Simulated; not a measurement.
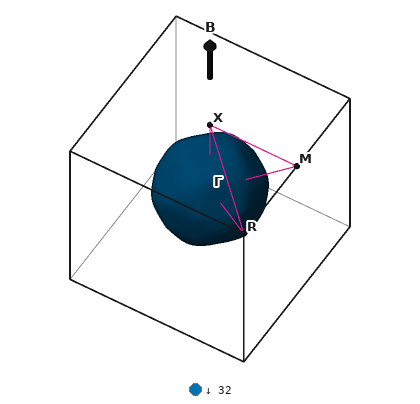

A band of CrIr$_{3}$ (space group Pm-3m, No. 221) with a closed pocket at the Fermi level (other bands may have more); the arrow B points along ⟨100⟩. One band is drawn. The brighter face of a sheet looks towards empty states. Conventional cell: a = 3.81 Å, b = 3.81 Å, c = 3.81 Å, α = 90.00°, β = 90.00°, γ = 90.00°.

Method: DFT PBE, scalar-relativistic, plane waves, PAW; levels and slopes on a dense k mesh at the converged density. Collinear spin polarisation. The levels come from a k mesh of 30×30×30 points. The geometry was not relaxed. The cell comes from a database of computed structures, not from a measurement.

Question: Estimate the largest cross-section normal to ⟨100⟩, and the quantum-oscillation frequency for a field along ⟨100⟩, of the pocket of spin-down band 32 at Γ.

Answer: The hole pocket of spin-down band 32 at Γ: about 0.68 Å⁻², so F = ħA/2πe ≈ 7.1 kT; it holds 0.094 holes per cell.

The run ends with a net moment of 1.1 μB a cell, the order reached from its starting moments, not necessarily the lowest. Spin-orbit coupling is left out; with Ir it can split, shift or remove sheets. Necks and pockets thinner than about two mesh steps aren't resolved, so separate pockets may in truth be joined.

Run time: the run behind this (4 atoms in its input) took 2.7 min of wall time on one thread of Arm Neoverse V1, with a peak memory of 1.5 GiB. The command was `dft run input.yaml --threads 1 --pin off --max-ram 3072MiB --backend cpu --events-out ev --progress --plain --runs-dir out`. The host was shared, so the time is rough. The program was a development build.
